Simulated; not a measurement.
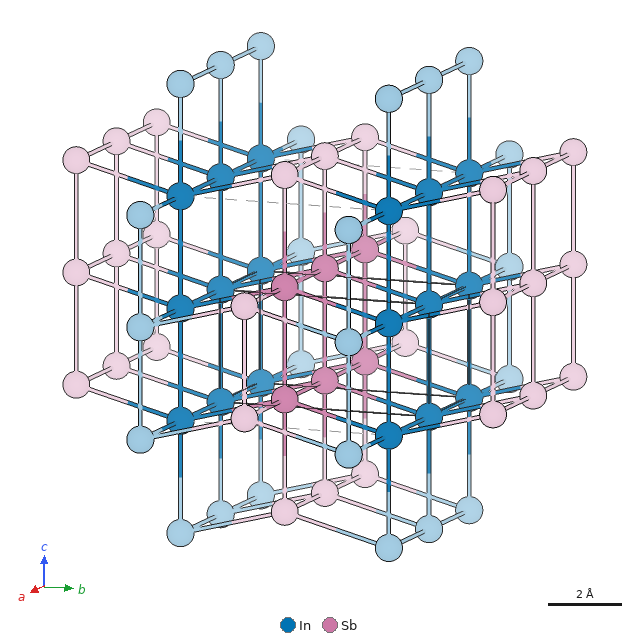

View slightly off an axis, drawn as a ball-and-stick model. A 2×1×2 array of cells is drawn; the conventional unit cell has the solid edges. Bonded atoms from the next cells complete the picture, in fainter colours. Cell: a = 3.041 Å, b = 6.147 Å, c = 3.139 Å, α = 90.00°, β = 90.00°, γ = 90.00°.

Summary of the structure:

- The formula is InSb.
- Space group: Pmm2 (No. 25). Lattice: primitive orthorhombic.
- With Z = 1, the cell contains 1 In, 1 Sb.
- Each In atom has four In and two Sb (about 3.0 to 3.1 Å to In, 3.2 Å to Sb) around it. About every Sb there are four Sb and two In (about 3.0 to 3.1 Å to Sb, 3.2 Å to In).
- The bonds build a three-dimensional framework.

Its origin is a structure listed in the Materials Project. Earlier steps of the study may have refined or changed the cell and positions. A calculation with the program used it as input.

Time and hardware: the PBE single point behind this (2 atoms in its input) needed 30 s (wall time) on one thread (processor not recorded). The program was a development build.
